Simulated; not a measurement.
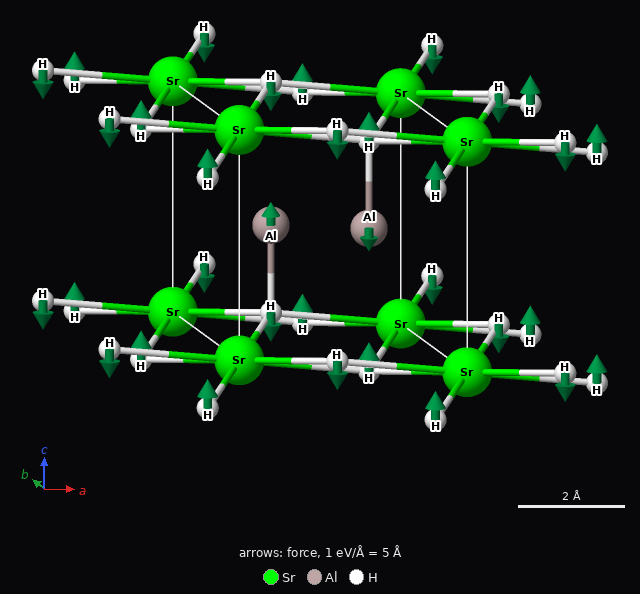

Starting geometry of solid SrAl2H2 (set up in P-3m1) with the computed forces as green arrows. A ball-and-stick model of the cell of the calculation, seen slightly off an axis.

Case: volume × 0.91, shape and atoms relaxed.

Level of theory: DFT PBE, scalar-relativistic, plane waves, PAW.

The input:
```yaml
crystal:
  lattice:
    - [4.4404275653, 0.0, 0.0]
    - [-2.2202137827, 3.8455230752, 0.0]
    - [0.0, 0.0, 4.4720548228]
  atoms:
    - { symbol: Sr, position: [0.0, 0.0, 0.0] }
    - { symbol: Al, position: [0.3333333333, 0.6666666667, 0.4632353543] }
    - { symbol: Al, position: [0.6666666667, 0.3333333333, 0.5367646457] }
    - { symbol: H, position: [0.3333333333, 0.6666666667, 0.0832012026] }
    - { symbol: H, position: [0.6666666667, 0.3333333333, 0.9167987974] }
basis:
  ecutwfc: 420
kpoints:
  mp_grid: { grid: [12, 12, 8] }
hamiltonian:
  xc: pbe
scf:
  occupations: { method: gaussian, width: 0.1 }
output:
  forces: true
  stress: true
  eigenvalues: true
relax:
  adjacent_minimum: "off"
  f_tol: 0.01
  max_steps: 30
  cell: { stress_tol: 0.1, fix: [volume] }
```

Launched with:
```bash
dft run input.yaml --threads 1 --pin off --max-ram 2560MiB --backend cpu --events-out ev --progress --plain --runs-dir out
```

Question: Is this structure relaxed? If not, where do the atoms go?

Answer: It isn't relaxed: the largest force vector, on H atoms, is 0.11 eV/Å. The atoms end up moving mostly along the starting forces (cosine between the two patterns 0.88). The energy falls by 1.0 meV per atom in 3 accepted moves (4 points after the start). Largest force component: 0.11 eV/Å at the start, 0.0086 eV/Å at the end. The pressure goes from 4.73 to 4.04 GPa. At 1 point the geometry stayed and the basis and grid were re-selected for the new cell (energy shift of less than 0.05 meV per atom at most each time). The largest moves relative to the cell, 0.037 Å, are those of H4 and H5. H5 goes along +c. Largest moves by element: H 0.037 Å, Al 0.006 Å. Sr stays in place. The drawn cell changes at constant volume: a = b 4.440 → 4.469 Å (+0.6 %), c 4.472 → 4.415 Å (−1.3 %). Some distances before and after: Al2–H4 1.700 → 1.722 Å, Sr1–H4 2.591 → 2.601 Å. The space group stays P-3m1 (No. 164).

Time and hardware: the PBE fixed-volume relaxation behind this (5 atoms in its input) needed 95 s of wall time on one thread of Intel Xeon at 2.5 GHz (Skylake/Cascade Lake), with a peak memory of 0.45 GiB. The host was shared with other jobs. The program was a development build.
